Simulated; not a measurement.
Take the following structure.

```
CELL_PARAMETERS angstrom
2.98500 0.00000 0.00000
0.00000 2.98500 0.00000
0.00000 0.00000 3.14000
ATOMIC_POSITIONS crystal
Ni 0.50000 0.50000 0.50000
Hg 0.00000 0.00000 0.00000
```

Question: Describe what this structure looks like.

Answer: The formula is NiHg. Space group: P4/mmm (No. 123). Lattice: primitive tetragonal. In the cell are 1 Ni, 1 Hg, which makes 1 formula unit.

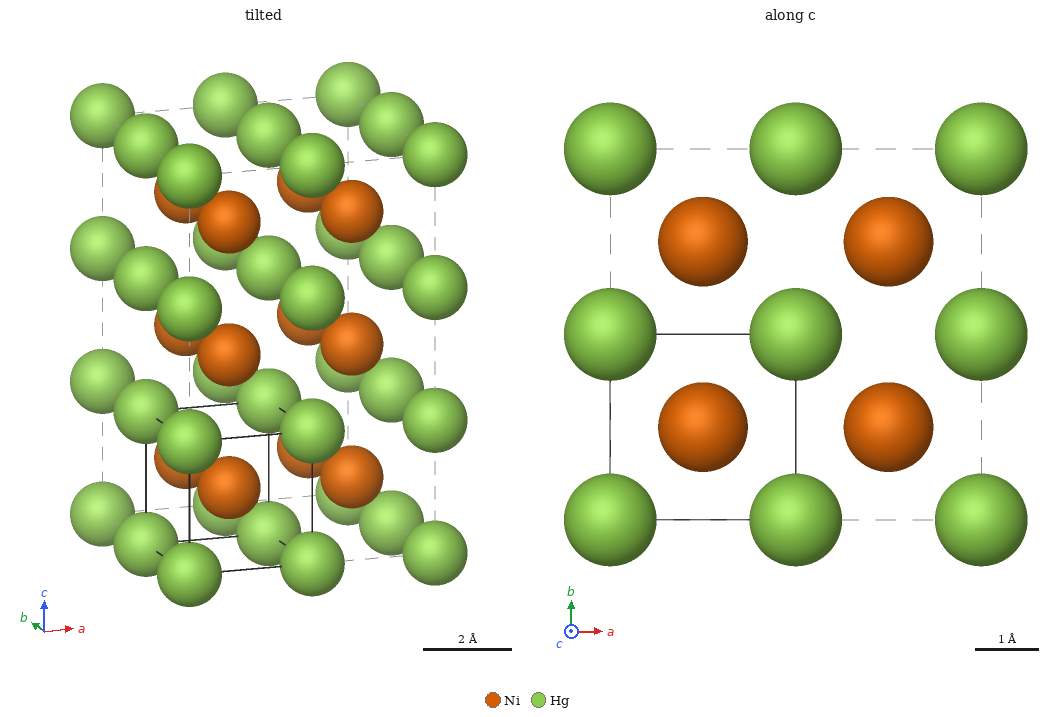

The crystal in a spheres-only representation, seen slightly off an axis and along the c axis. The structure is repeated 2×2×3 times; solid lines mark one conventional unit cell. Colours: nickel orange, mercury green.

The model was built from a structure as deposited in the Crystallography Open Database. Earlier steps of the study may have refined or changed the cell and positions. It went into a calculation with the program.

At this level of theory the cell isn't at rest (compressed, at 9 GPa), so its distances can differ from those at equilibrium, the more so the softer the solid.

The PBEsol single point behind this (4 atoms in its input) took 68 s (wall time) on one thread of Arm Neoverse V1, with a peak memory of 0.71 GiB. Command: `dft run input.yaml --threads 1 --pin off --max-ram 2560MiB --backend cpu --events-out ev --progress --plain --runs-dir out`. The host was shared, and the program was a development build.
